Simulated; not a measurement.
Input

```
crystal:
  lattice:
    - [5.1504399511, 0.0, 0.0]
    - [0.0, 6.2752737796, 0.0]
    - [0.0, 0.0, 3.8311616673]
  atoms:
    - { symbol: Ni, position: [0.0, 0.0, 0.0] }
    - { symbol: Ni, position: [0.5, 0.5, 0.5] }
    - { symbol: Sb, position: [0.2207161713, 0.3578192932, 0.0] }
    - { symbol: Sb, position: [0.7792838287, 0.6421807068, 0.0] }
    - { symbol: Sb, position: [0.7207161713, 0.1421807068, 0.5] }
    - { symbol: Sb, position: [0.2792838287, 0.8578192932, 0.5] }
basis:
  ecutwfc: 420
kpoints:
  mp_grid: { grid: [8, 6, 10] }
  band_path:
    path:
      - [[0.0, 0.0, 0.0], [0.5, 0.0, 0.0], [0.5, 0.5, 0.0], [0.0, 0.5, 0.0], [0.0, 0.0, 0.0], [0.0, 0.0, 0.5], [0.5, 0.0, 0.5], [0.5, 0.5, 0.5], [0.0, 0.5, 0.5], [0.0, 0.0, 0.5]]
      - [[0.5, 0.0, 0.0], [0.5, 0.0, 0.5]]
      - [[0.0, 0.5, 0.0], [0.0, 0.5, 0.5]]
      - [[0.5, 0.5, 0.0], [0.5, 0.5, 0.5]]
    npoints: 14
hamiltonian:
  xc: pbesol
scf:
  occupations: { method: gaussian, width: 0.1 }
  n_extra_bands: 15
output:
  forces: true
  stress: true
  eigenvalues: true
  populations: true
  dos: { projected: true, de: 0.02, nscf_kmesh: { grid: [12, 9, 15] } }
  bader: true
  write_density: true
  write_potential: true
  elf: true
  volumetric_format: npy
```

Run with:

```sh
dft run input.yaml --threads 1 --pin off --max-ram 2560MiB --backend cpu --events-out ev --progress --plain --runs-dir out
```

Below, planes, directions and counts refer to the conventional cell (a = 5.15 Å, b = 6.28 Å, c = 3.83 Å, α = 90.00°, β = 90.00°, γ = 90.00°).

Space group Pnnm; computed without spin polarisation.

Method: DFT PBEsol, scalar-relativistic, plane waves, PAW.

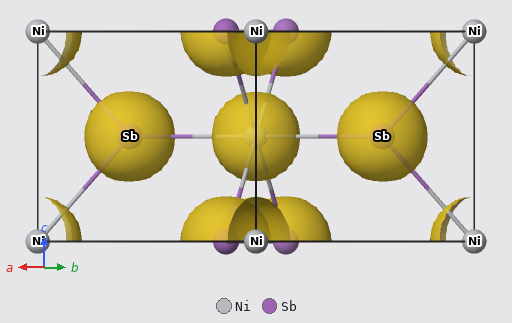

NiSb2. Isosurface of the valence pseudo-density at 1 e/Å³ (yellow), seen along [110]. Sticks mark near contacts.

Core electrons are frozen (PAW), and the valence fields are smoothed inside the atomic spheres.

**How is the density connected at this value?**

At this value the density breaks into separate islands; it holds about 70 % of the electrons treated as valence (semicore included). It bridges none of the near contacts. It is pinched off along the sampled Ni–Sb (2.52 Å) and Sb–Sb (2.89 Å) contacts. On the grid the lowest density along these lines, outside the cores, is 0.44 e/Å³ (Ni–Sb, 2.52 Å) and 0.36 e/Å³ (Sb–Sb, 2.89 Å).

**Metal or insulator at this level of theory?**

It has no gap at the Fermi level in this calculation.

**What Bader charges does the calculation give?**

Electrons move from Sb towards Ni. Bader charges: Ni −0.38 and Sb +0.19 e.

Run time: a run of the PBEsol single point behind this (6 atoms in its input) took 4.8 min of wall time on one thread of Arm Neoverse V1, with a peak memory of 1.4 GiB. The host was shared, and the program was a development build.
